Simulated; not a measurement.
System: CaNi2P2.

The calculation's input:

```
crystal:
  lattice:
    - [-1.918377425, 1.918377425, 4.5927096237]
    - [1.918377425, -1.918377425, 4.5927096237]
    - [1.918377425, 1.918377425, -4.5927096237]
  atoms:
    - { symbol: Ni, position: [0.25, 0.75, 0.5], spin: 1.0 }
    - { symbol: Ni, position: [0.75, 0.25, 0.5], spin: 1.0 }
    - { symbol: Ca, position: [0.0, 0.0, 0.0] }
    - { symbol: P, position: [0.37561147, 0.37561147, 0.0] }
    - { symbol: P, position: [0.62438853, 0.62438853, 0.0] }
hamiltonian:
  xc: pbe
  pseudopotentials: { kind: paw }
magnetization:
  spin_polarized: true
kpoints:
  mp_grid: { grid: [10, 10, 10] }
scf:
  occupations: { method: fermi_dirac, width: 0.05 }
output:
  forces: true
  stress: true
  eigenvalues: true
  write_density: true
  write_potential: true
  elf: true
  volumetric_format: npy
```

Run with:

```sh
dft run input.yaml --threads 2 --pin off --max-ram 5120MiB --backend cpu --events-out ev --progress --plain --runs-dir out
```

Below, planes, directions and counts refer to the conventional cell (a = 3.84 Å, b = 3.84 Å, c = 9.19 Å, α = 90.00°, β = 90.00°, γ = 90.00°).

Space group I4/mmm; a cell that goes back to a database of computed crystals (as listed there, or changed since), not necessarily the ambient phase; not relaxed (largest force 0.4 eV/Å); computed pressure about 9 GPa in this cell; the program warned that a starting moment wasn't kept; spin-polarised, but the moments vanished.

Computed with an electronic-structure code, Kohn-Sham DFT of a periodic cell, PBE, built-in PAW.

Q: What can the converged valence pseudo-density and electron localisation function tell about the bonding?

A: Ni–P (2.24 Å): ρ is about 0.58 e/Å³ halfway; the ELF peaks at about 0.80 in the valence shell of P, 0.8 Å from its nucleus, and is about 0.45 at the midpoint.
P–P (2.29 Å): the density is about 0.66 e/Å³ at the midpoint; the ELF peaks at about 0.80 between the atoms.
Ca–Ni (2.99 Å): the density is about 0.14 e/Å³ at the midpoint; the ELF is about 0.15 at the midpoint: no shared electron pair shows on this line.

Q: Does the calculation give a band gap?

A: It is gapless in this calculation (a metal or semimetal).

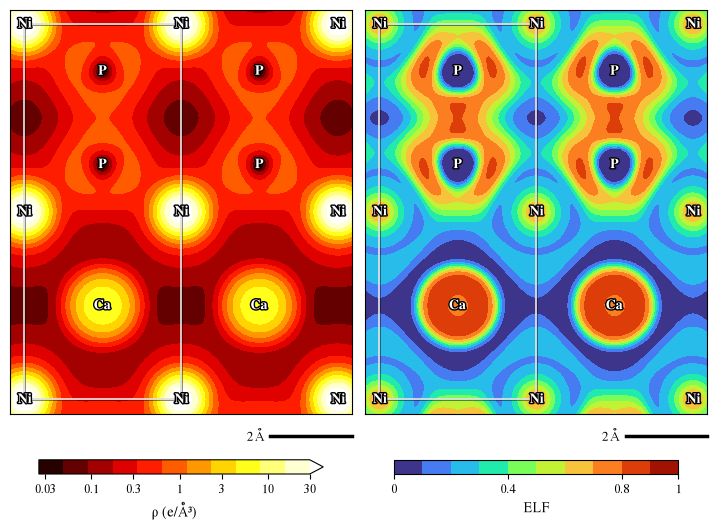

Computed valence pseudo-density and electron localisation function on the (100) plane of the conventional cell, in this order. 

The density is the valence pseudo-density of a PAW calculation; it isn't the true density close to the nuclei.

Time and hardware: the PBE single point behind this (5 atoms in its input) took 30 s on 2 threads of Intel Xeon Platinum 8259CL (Skylake/Cascade Lake), with a peak memory of 0.71 GiB. The host was shared with other jobs. The program was a development build.
